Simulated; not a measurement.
## LaGaO₃: geometry relaxation (part 3 of 3)

The same run, continued: LaGaO₃ (Pnma, 20 atoms in the cell); DFT, PBE, plane waves, PAW, no spin polarisation; cutoff 420 eV, 4×4×4 k-mesh, Fermi–Dirac smearing of 0.02 eV. The structure derives from a Materials Project entry.

Geometry of the input (Å; fractional positions):
```
5.5887  0.0000  0.0000
0.0000  7.8786  0.0000
0.0000  0.0000  5.5592
La 0.4665  0.7500  0.4923
La 0.0335  0.2500  0.9923
La 0.9665  0.7500  0.0077
La 0.5335  0.2500  0.5077
Ga 0.5000  0.5000  0.0000
Ga 0.0000  0.5000  0.5000
Ga 0.0000  0.0000  0.5000
Ga 0.5000  0.0000  0.0000
O  0.2848  0.4588  0.7162
O  0.2152  0.5412  0.2162
O  0.7848  0.0412  0.7838
O  0.7152  0.9588  0.2838
O  0.7152  0.5412  0.2838
O  0.7848  0.4588  0.7838
O  0.2152  0.9588  0.2162
O  0.2848  0.0412  0.7162
O  0.4846  0.2500  0.0766
O  0.0154  0.7500  0.5766
O  0.9846  0.2500  0.4234
O  0.5154  0.7500  0.9234
```

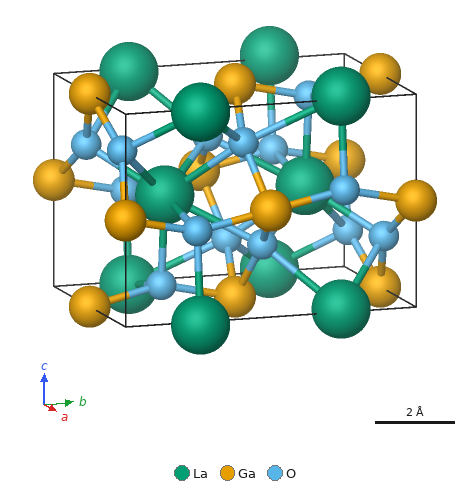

Fig. 1: The geometry at step 5 of the log (ball-and-stick view of the cell of the calculation, seen slightly off an axis).

Trajectory as extended XYZ, continued
```
20
Lattice="5.5873 0.0000 0.0000 0.0000 7.8778 0.0000 0.0000 0.0000 5.5595" Properties=species:S:1:pos:R:3:forces:R:3 step=5 energy=-46965.04415 pressure_GPa=0.01
La    2.6085    5.9083    2.7367    0.0010   0.0000   0.0025
La    0.1851    1.9694    5.5164   -0.0010   0.0000   0.0025
La    5.4022    5.9083    0.0431    0.0010   0.0000  -0.0025
La    2.9788    1.9694    2.8228   -0.0010   0.0000  -0.0025
Ga    2.7937    3.9389    0.0000    0.0000   0.0000   0.0000
Ga    0.0000    3.9389    2.7797    0.0000   0.0000   0.0000
Ga    0.0000    0.0000    2.7797    0.0000   0.0000   0.0000
Ga    2.7937    0.0000    0.0000    0.0000   0.0000   0.0000
O     1.5881    3.6160    3.9848   -0.0011  -0.0022   0.0004
O     1.2055    4.2618    1.2051    0.0011   0.0022   0.0004
O     4.3818    0.3229    4.3544   -0.0011   0.0022  -0.0004
O     3.9992    7.5549    1.5747    0.0011  -0.0022  -0.0004
O     3.9992    4.2618    1.5747    0.0011   0.0022  -0.0004
O     4.3818    3.6160    4.3544   -0.0011  -0.0022  -0.0004
O     1.2055    7.5549    1.2051    0.0011  -0.0022   0.0004
O     1.5881    0.3229    3.9848   -0.0011   0.0022   0.0004
O     2.7085    1.9694    0.4238    0.0018   0.0000   0.0010
O     0.0852    5.9083    3.2035   -0.0018   0.0000   0.0010
O     5.5021    1.9694    2.3560    0.0018   0.0000  -0.0010
O     2.8789    5.9083    5.1357   -0.0018   0.0000  -0.0010
```

Summary

```csv
quantity,value
outcome,converged
space group (tolerance 0.01 Å),Pnma (62)
electrons treated,168
free energy,−46965.0441 eV
Fermi energy,12.225 eV
gap on the k-point mesh,3.33 eV
pressure,0.01 GPa
final volume,244.71 Å³
largest force (length of the vector) at the end,0.003 eV/Å
final cell,"a = 5.587 Å, b = 7.878 Å, c = 5.559 Å, α = 90.00°, β = 90.00°, γ = 90.00°"
hardware,"1 × NVIDIA H100 80GB HBM3, 2 threads of AMD EPYC (Zen 3), 1656 GiB of memory available, shared host"
wall time,17 s (CPU time 25 s)
peak memory,1.1 GiB
```
